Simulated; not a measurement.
Input

```
crystal:
  lattice:
    - [3.7894907305, 0.0, 0.0]
    - [0.0, 3.8105104889, 0.0]
    - [-1.7943588317, 0.0, 6.4407194219]
  atoms:
    - { symbol: Ta, position: [0.35046927, 0.0, 0.20868547] }
    - { symbol: Ta, position: [0.64953073, 0.0, 0.79131453] }
    - { symbol: O, position: [0.5, 0.0, 0.5] }
    - { symbol: O, position: [0.81023943, 0.0, 0.12937875] }
    - { symbol: O, position: [0.18976057, 0.0, 0.87062125] }
    - { symbol: O, position: [0.3378757, 0.5, 0.20167071] }
    - { symbol: O, position: [0.6621243, 0.5, 0.79832929] }
hamiltonian:
  xc: pbe
  pseudopotentials: { kind: paw }
kpoints:
  mp_grid: { grid: [7, 7, 4] }
scf:
  occupations: { method: fermi_dirac, width: 0.05 }
output:
  forces: true
  stress: true
  eigenvalues: true
  write_density: true
  write_potential: true
  elf: true
  volumetric_format: npy
```

Launched as:

```sh
dft run input.yaml --threads 4 --pin off --max-ram 11264MiB --backend cpu --events-out ev --progress --plain --runs-dir out
```

Below, planes, directions and counts refer to the conventional cell (a = 3.79 Å, b = 3.81 Å, c = 6.69 Å, α = 90.00°, β = 105.57°, γ = 90.00°).

Space group P2/m; a cell that goes back to a database of computed crystals (as listed there, or changed since), not necessarily the ambient phase; computed pressure about 15 GPa in this cell.

Theory: Kohn-Sham DFT of a periodic cell, PBE, built-in PAW.

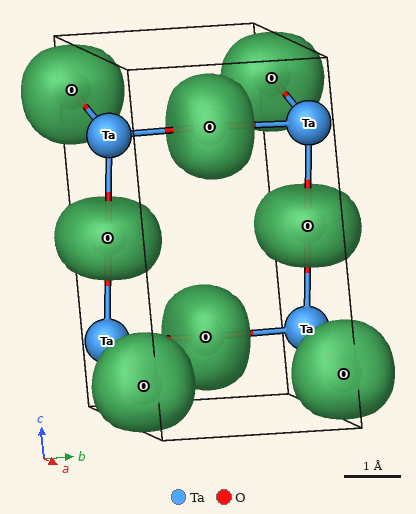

Ta2O5. Isosurface of the ELF at 0.65 (green), seen slightly off an axis. Only the valence region is drawn (cores and ρ < 0.01 e/Å³ removed). Sticks mark near contacts.

Core electrons are frozen (PAW), and the valence fields are smoothed inside the atomic spheres.

**Describe the localisation domains.**

The ELF exceeds this value in five regions wrapped around O (the valence shell of each), counted in one cell of 7 atoms. Regions shared between cells count once. Along the contacts the grid gives the following. Ta–O (1.88 Å): the ELF peaks at about 0.80 in the valence shell of O, 0.5 Å from its nucleus, and drops to about 0.25 between the two atoms: no shared electron pair shows on this line. Ta–O (1.95 Å): the ELF peaks at about 0.80 in the valence shell of O, 0.6 Å from its nucleus, and drops to about 0.25 between the two atoms; no localised pair shows between them.

**Does the calculation make it a metal, or give it a gap?**

It is gapped, with a Kohn–Sham gap of 2.4 eV at the computed k-points, an upper bound to the gap of this method.

Time and hardware: the PBE single point behind this (7 atoms in its input) took 4.3 s of wall time on 4 threads of Arm Neoverse V2, with a peak memory of 0.48 GiB. The host was shared with other jobs. The program was a development build.
